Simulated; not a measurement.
**Run report: Ge₅H₂, geometry relaxation (part 3 of 3)**

Ge₅H₂ (slab, 28 atoms in the cell); DFT LDA, scalar-relativistic, plane waves, PAW, no spin polarisation; cutoff 420 eV, 3×3×1 k-mesh, Gaussian smearing of 0.05 eV. The structure derives from an entry of the Crystallography Open Database. The input holds or restrains some coordinates.

### Output, continued
```
  k-point 3: bands = ["-24.7226", "-24.7216", "-24.7198", "-24.7179", "-24.7026", "-24.6980", "-24.6404", "-24.6400", "-24.6397", "-24.6340", "-24.5815", "-24.5797", "-24.5652", "-24.5562", "-24.5253", "-24.5245", "-24.5199", "-24.5175", "-24.5149", "-24.5137", "-24.5049", "-24.4955", "-24.4890", "-24.4810", "-24.4745", "-24.4712", "-24.4669", "-24.4665", "-24.4555", "-24.4495", "-24.4494", "-24.4453", "-24.4442", "-24.4358", "-24.4313", "-24.4257", "-24.4239", "-24.4173", "-24.4154", "-24.4047",
      "-24.3917", "-24.3910", "-24.3828", "-24.3827", "-24.3738", "-24.3679", "-24.3572", "-24.3466", "-24.3455", "-24.3348", "-24.3135", "-24.3133", "-24.2909", "-24.2760", "-24.2704", "-24.2682", "-24.2507", "-24.2504", "-24.2464", "-24.2428", "-24.2254", "-24.2164", "-24.2148", "-24.2117", "-24.1949", "-24.1931", "-24.1911", "-24.1904", "-24.1895", "-24.1863", "-24.1848", "-24.1812", "-24.1785", "-24.1752", "-24.1731", "-24.1675", "-24.1498", "-24.1463", "-24.1459", "-24.1437",
      "-24.1432", "-24.1421", "-24.1346", "-24.1343", "-24.1326", "-24.1326", "-24.1287", "-24.1282", "-24.1279", "-24.1236", "-24.1110", "-24.1105", "-24.0915", "-24.0881", "-24.0796", "-24.0733", "-24.0679", "-24.0655", "-24.0544", "-24.0423", "-11.8692", "-11.2134", "-11.1596", "-10.6395", "-10.5482", "-10.1923", "-10.0192", "-9.6129", "-9.0961", "-8.8898", "-8.7815", "-8.3687", "-7.5375", "-7.1278", "-7.0370", "-6.5880", "-6.2501", "-5.7626", "-5.5512", "-4.8971",
      "-4.6663", "-4.5485", "-3.8790", "-3.8315", "-3.3483", "-3.2991", "-3.2633", "-3.2087", "-3.0835", "-2.9477", "-2.8931", "-2.4816", "-2.3395", "-2.1959", "-2.0229", "-1.9812", "-1.7947", "-1.6921", "-1.6695", "-1.4290", "-1.3631", "-1.2104", "-0.1081", "0.2088", "0.5021", "0.7011", "1.8897", "2.1582", "2.1879", "2.6143", "2.8026", "2.8418", "2.9634", "3.0641", "3.1729", "3.2955", "3.2994", "3.4983", "3.5901", "3.7524",
      "3.7541", "3.8852", "4.0912", "4.0968", "4.3364", "4.3912", "4.5448", "4.6494", "4.7956", "4.9625", "4.9761", "5.3188", "5.3562"]
--- Relaxed structure (4 steps of the walk, 4 accepted, 0 SCFs on fresh bases) ---
  F+E_penalty+E_count = -84431.28090543 eV   max|allowed force component| = 3.588e-3 eV/Å
  atoms:
    - { symbol: Ge, position: [0.5, 0.5, 0.253192968] }
    - { symbol: Ge, position: [0.5, 0.0, 0.253192968] }
    - { symbol: Ge, position: [0.0, 0.5, 0.253192968] }
    - { symbol: Ge, position: [0.0, 0.0, 0.253192968] }
    - { symbol: Ge, position: [0.7500000000000001, 0.5, 0.325720406] }
    - { symbol: Ge, position: [0.7500000000000001, 0.0, 0.325720406] }
    - { symbol: Ge, position: [0.25, 0.5, 0.325720406] }
    - { symbol: Ge, position: [0.25, 0.0, 0.325720406] }
    - { symbol: Ge, position: [0.7500000000000001, 0.7500000000000001, 0.40020580576331505] }
    - { symbol: Ge, position: [0.7500000000000001, 0.25, 0.40020580576331505] }
    - { symbol: Ge, position: [0.25, 0.7500000000000001, 0.39549179025255915] }
    - { symbol: Ge, position: [0.25, 0.25, 0.39549179025255915] }
    - { symbol: Ge, position: [0.003749982977543229, 0.7500000000000001, 0.47085711329339786] }
    - { symbol: Ge, position: [0.003749982977543229, 0.25, 0.47085711329339786] }
    - { symbol: Ge, position: [0.4962500170224568, 0.7500000000000001, 0.47085711329339786] }
    - { symbol: Ge, position: [0.4962500170224568, 0.25, 0.47085711329339786] }
    - { symbol: Ge, position: [0.09586231928905452, -4.1181032943938e-34, 0.5296376505610918] }
    - { symbol: Ge, position: [0.09586231928905452, 0.5, 0.5296376505610918] }
    - { symbol: Ge, position: [0.4041376807109456, -7.993965218529142e-34, 0.5296376505610918] }
    - { symbol: Ge, position: [0.4041376807109456, 0.5, 0.5296376505610918] }
    - { symbol: H, position: [0.5090621172745393, 0.6542935074422266, 0.2055986751801061] }
    - { symbol: H, position: [0.5090621172745393, 0.3457064925577735, 0.2055986751801061] }
    - { symbol: H, position: [0.5090621172745393, 0.1542935074422266, 0.2055986751801061] }
    - { symbol: H, position: [0.5090621172745393, -0.1542935074422266, 0.2055986751801061] }
    - { symbol: H, position: [-0.009062117274539254, 0.3457064925577735, 0.2055986751801061] }
    - { symbol: H, position: [-0.009062117274539254, 0.6542935074422266, 0.2055986751801061] }
    - { symbol: H, position: [-0.009062117274539254, -0.1542935074422266, 0.2055986751801061] }
    - { symbol: H, position: [-0.009062117274539254, 0.1542935074422266, 0.2055986751801061] }
```

### Trajectory as extended XYZ (Å, eV, eV/Å), 4 frames, from step=1 to step=4
```
28
Lattice="7.9505 0.0000 0.0000 0.0000 7.9505 0.0000 0.0000 0.0000 19.3783" Properties=species:S:1:pos:R:3:forces:R:3 step=1 energy=-84431.00040
Ge    3.9752    3.9752    4.9064   -0.2228   0.0000  -0.0603
Ge    3.9752    0.0000    4.9064   -0.2228   0.0000  -0.0603
Ge    0.0000    3.9752    4.9064    0.2228   0.0000  -0.0603
Ge    0.0000    0.0000    4.9064    0.2228   0.0000  -0.0603
Ge    5.9628    3.9752    6.3119    0.0000   0.0000  -0.1729
Ge    5.9628    0.0000    6.3119    0.0000   0.0000  -0.1729
Ge    1.9876    3.9752    6.3119    0.0000   0.0000  -0.2517
Ge    1.9876    0.0000    6.3119    0.0000   0.0000  -0.2517
Ge    5.9628    5.9628    7.7174    0.0000   0.0000   0.2861
Ge    5.9628    1.9876    7.7174    0.0000   0.0000   0.2861
Ge    1.9876    5.9628    7.7174    0.0000   0.0000  -0.3528
Ge    1.9876    1.9876    7.7174    0.0000   0.0000  -0.3528
Ge    0.0000    5.9628    9.1228    0.3632   0.0000   0.5360
Ge    0.0000    1.9876    9.1228    0.3632   0.0000   0.5360
Ge    3.9752    5.9628    9.1228   -0.3632   0.0000   0.5360
Ge    3.9752    1.9876    9.1228   -0.3632   0.0000   0.5360
Ge    0.7476    0.0000   10.3783   -0.2300   0.0000  -0.5256
Ge    0.7476    3.9752   10.3783   -0.2300   0.0000  -0.5256
Ge    3.2276    0.0000   10.3783    0.2300   0.0000  -0.5256
Ge    3.2276    3.9752   10.3783    0.2300   0.0000  -0.5256
H     3.9752    5.2571    4.0000    0.0719  -0.4069   0.1477
H     3.9752    2.6933    4.0000    0.0719   0.4069   0.1477
H     3.9752    1.2819    4.0000    0.0719  -0.4069   0.1477
H     3.9752   -1.2819    4.0000    0.0719   0.4069   0.1477
H     0.0000    2.6933    4.0000   -0.0719   0.4069   0.1477
H     0.0000    5.2571    4.0000   -0.0719  -0.4069   0.1477
H     0.0000   -1.2819    4.0000   -0.0719   0.4069   0.1477
H     0.0000    1.2819    4.0000   -0.0719  -0.4069   0.1477
28
Lattice="7.9505 0.0000 0.0000 0.0000 7.9505 0.0000 0.0000 0.0000 19.3783" Properties=species:S:1:pos:R:3:forces:R:3 step=2 energy=-84431.26431
Ge    3.9752    3.9752    4.9064   -0.0786   0.0000   0.0208
Ge    3.9752    0.0000    4.9064   -0.0786   0.0000   0.0208
Ge    0.0000    3.9752    4.9064    0.0786   0.0000   0.0208
Ge    0.0000    0.0000    4.9064    0.0786   0.0000   0.0208
Ge    5.9628    3.9752    6.3119    0.0000   0.0000   0.1283
Ge    5.9628    0.0000    6.3119    0.0000   0.0000   0.1283
Ge    1.9876    3.9752    6.3119    0.0000   0.0000  -0.6203
Ge    1.9876    0.0000    6.3119    0.0000   0.0000  -0.6203
Ge    5.9628    5.9628    7.7594    0.0000   0.0000  -0.0174
Ge    5.9628    1.9876    7.7594    0.0000   0.0000  -0.0174
Ge    1.9876    5.9628    7.6712    0.0000   0.0000  -0.1032
Ge    1.9876    1.9876    7.6712    0.0000   0.0000  -0.1032
Ge    0.0350    5.9628    9.1240   -0.0567   0.0000   0.0550
Ge    0.0350    1.9876    9.1240   -0.0567   0.0000   0.0550
Ge    3.9402    5.9628    9.1240    0.0567   0.0000   0.0550
Ge    3.9402    1.9876    9.1240    0.0567   0.0000   0.0550
Ge    0.7508    0.0000   10.2787    0.1313   0.0000  -0.0288
Ge    0.7508    3.9752   10.2787    0.1313   0.0000  -0.0288
Ge    3.2245    0.0000   10.2787   -0.1313   0.0000  -0.0288
Ge    3.2245    3.9752   10.2787   -0.1313   0.0000  -0.0288
H     4.0351    5.2028    3.9637    0.0056  -0.1069   0.1295
H     4.0351    2.7477    3.9637    0.0056   0.1069   0.1295
H     4.0351    1.2276    3.9637    0.0056  -0.1069   0.1295
H     4.0351   -1.2276    3.9637    0.0056   0.1069   0.1295
H    -0.0598    2.7477    3.9637   -0.0056   0.1069   0.1295
H    -0.0598    5.2028    3.9637   -0.0056  -0.1069   0.1295
H    -0.0598   -1.2276    3.9637   -0.0056   0.1069   0.1295
H    -0.0598    1.2276    3.9637   -0.0056  -0.1069   0.1295
28
Lattice="7.9505 0.0000 0.0000 0.0000 7.9505 0.0000 0.0000 0.0000 19.3783" Properties=species:S:1:pos:R:3:forces:R:3 step=3 energy=-84431.28057
Ge    3.9752    3.9752    4.9064   -0.0670   0.0000   0.2617
Ge    3.9752    0.0000    4.9064   -0.0670   0.0000   0.2617
Ge    0.0000    3.9752    4.9064    0.0670   0.0000   0.2617
Ge    0.0000    0.0000    4.9064    0.0670   0.0000   0.2617
Ge    5.9628    3.9752    6.3119    0.0000   0.0000   0.1476
Ge    5.9628    0.0000    6.3119    0.0000   0.0000   0.1476
Ge    1.9876    3.9752    6.3119    0.0000   0.0000  -0.6730
Ge    1.9876    0.0000    6.3119    0.0000   0.0000  -0.6730
Ge    5.9628    5.9628    7.7570    0.0000   0.0000  -0.0066
Ge    5.9628    1.9876    7.7570    0.0000   0.0000  -0.0066
Ge    1.9876    5.9628    7.6619    0.0000   0.0000  -0.0010
Ge    1.9876    1.9876    7.6619    0.0000   0.0000  -0.0010
Ge    0.0331    5.9628    9.1231   -0.0338   0.0000  -0.0056
Ge    0.0331    1.9876    9.1231   -0.0338   0.0000  -0.0056
Ge    3.9422    5.9628    9.1231    0.0338   0.0000  -0.0056
Ge    3.9422    1.9876    9.1231    0.0338   0.0000  -0.0056
Ge    0.7609    0.0000   10.2622    0.0290   0.0000   0.0114
Ge    0.7609    3.9752   10.2622    0.0290   0.0000   0.0114
Ge    3.2144    0.0000   10.2622   -0.0290   0.0000   0.0114
Ge    3.2144    3.9752   10.2622   -0.0290   0.0000   0.0114
H     4.0462    5.2030    3.9848    0.0012  -0.0032  -0.0004
H     4.0462    2.7475    3.9848    0.0012   0.0032  -0.0004
H     4.0462    1.2277    3.9848    0.0012  -0.0032  -0.0004
H     4.0462   -1.2277    3.9848    0.0012   0.0032  -0.0004
H    -0.0710    2.7475    3.9848   -0.0012   0.0032  -0.0004
H    -0.0710    5.2030    3.9848   -0.0012  -0.0032  -0.0004
H    -0.0710   -1.2277    3.9848   -0.0012   0.0032  -0.0004
H    -0.0710    1.2277    3.9848   -0.0012  -0.0032  -0.0004
28
Lattice="7.9505 0.0000 0.0000 0.0000 7.9505 0.0000 0.0000 0.0000 19.3783" Properties=species:S:1:pos:R:3:forces:R:3 step=4 energy=-84431.28091
Ge    3.9752    3.9752    4.9064   -0.0677   0.0000   0.2644
Ge    3.9752    0.0000    4.9064   -0.0677   0.0000   0.2644
Ge    0.0000    3.9752    4.9064    0.0677   0.0000   0.2644
Ge    0.0000    0.0000    4.9064    0.0677   0.0000   0.2644
Ge    5.9628    3.9752    6.3119    0.0000   0.0000   0.1375
Ge    5.9628    0.0000    6.3119    0.0000   0.0000   0.1375
Ge    1.9876    3.9752    6.3119    0.0000   0.0000  -0.6613
Ge    1.9876    0.0000    6.3119    0.0000   0.0000  -0.6613
Ge    5.9628    5.9628    7.7553    0.0000   0.0000   0.0004
Ge    5.9628    1.9876    7.7553    0.0000   0.0000   0.0004
Ge    1.9876    5.9628    7.6639    0.0000   0.0000   0.0019
Ge    1.9876    1.9876    7.6639    0.0000   0.0000   0.0019
Ge    0.0298    5.9628    9.1244    0.0007   0.0000   0.0003
Ge    0.0298    1.9876    9.1244    0.0007   0.0000   0.0003
Ge    3.9454    5.9628    9.1244   -0.0007   0.0000   0.0003
Ge    3.9454    1.9876    9.1244   -0.0007   0.0000   0.0003
Ge    0.7621    0.0000   10.2635    0.0029   0.0000  -0.0008
Ge    0.7621    3.9752   10.2635    0.0029   0.0000  -0.0008
Ge    3.2131    0.0000   10.2635   -0.0029   0.0000  -0.0008
Ge    3.2131    3.9752   10.2635   -0.0029   0.0000  -0.0008
H     4.0473    5.2019    3.9841    0.0013   0.0036  -0.0015
H     4.0473    2.7485    3.9841    0.0013  -0.0036  -0.0015
H     4.0473    1.2267    3.9841    0.0013   0.0036  -0.0015
H     4.0473   -1.2267    3.9841    0.0013  -0.0036  -0.0015
H    -0.0720    2.7485    3.9841   -0.0013  -0.0036  -0.0015
H    -0.0720    5.2019    3.9841   -0.0013   0.0036  -0.0015
H    -0.0720   -1.2267    3.9841   -0.0013  -0.0036  -0.0015
H    -0.0720    1.2267    3.9841   -0.0013   0.0036  -0.0015
```

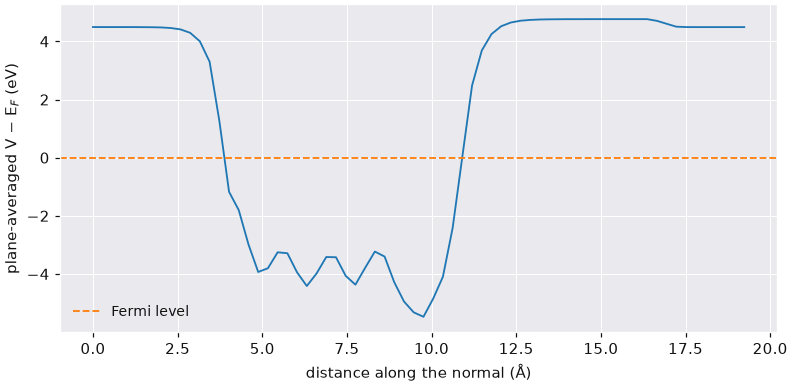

Fig. 1: Plane average of the electrostatic potential energy of an electron across the cell, from the Fermi level. The vacuum level lies 4.77 eV above the Fermi level on the upper side and 4.49 eV on the lower.

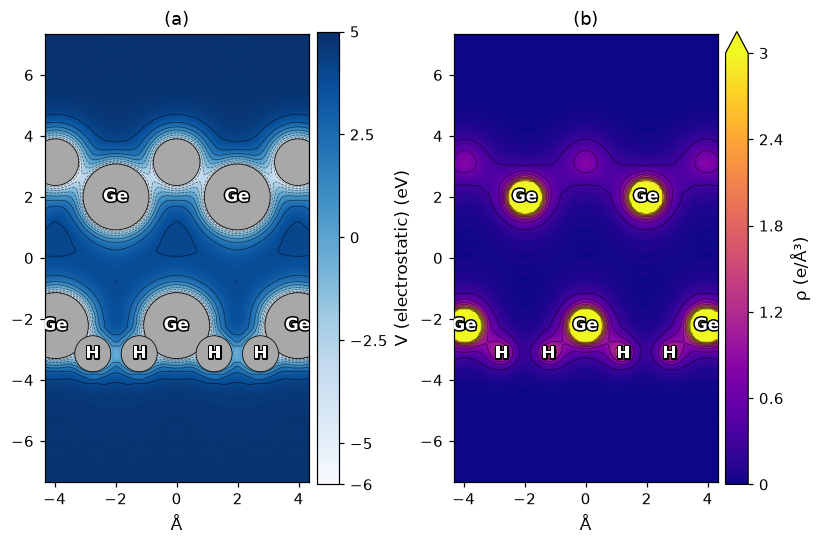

Fig. 2: (a) electrostatic potential energy of an electron; (b) valence pseudo-density on the (100) plane of the calculation cell, a cut from vacuum to vacuum. Grey discs, where drawn, cover atomic cores. Ge–H (1.54 Å): the density is about 1.1 e/Å³ at the midpoint, with its minimum of 0.91 e/Å³ about 0.9 Å from Ge. The density dies away to nearly zero in the vacuum. The fields are those of the smooth PAW valence density.

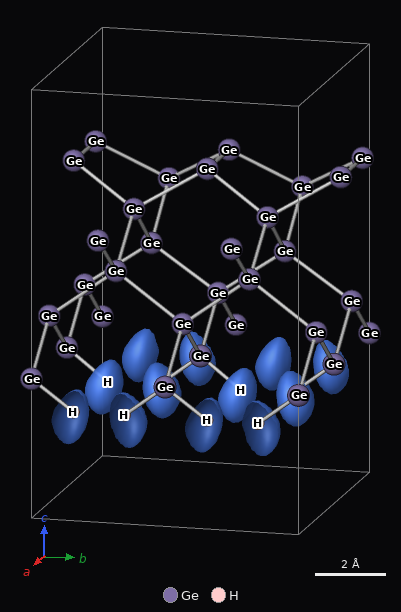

Fig. 3: Isosurface of the ELF at 0.9 (blue), seen slightly off an axis. Only the valence region is drawn (cores and ρ < 0.01 e/Å³ removed). Sticks mark near contacts. The ELF exceeds this value in eight regions around hydrogen nuclei, counted in one cell of 28 atoms.  Values along some short contacts: Ge–H (1.54 Å): the ELF climbs to about 1 towards the hydrogen, as it does in any bond to H.

### Results in brief

- outcome: converged under the restraints of the input
- electrons treated: 288
- free energy: −84431.2809 eV
- work function, top face: 4.77 eV
- work function, bottom face: 4.49 eV
- Fermi energy: 0.168 eV
- gap on the k-point mesh: none (metallic)
- final volume: 1224.90 Å³
- work function (upper face): 4.77 eV
- largest force (length of the vector) at the end, held atoms and coordinates included: 0.661 eV/Å
- wall time: 56 s (CPU time 3.3 min)
- peak memory: 3.4 GiB

### Remarks

The program warns: the exchange-correlation potential is rough where the density is thin.

Hardware: 4 threads of Intel Xeon 6975P-C (Granite Rapids). The host was shared, and the program was a development build.
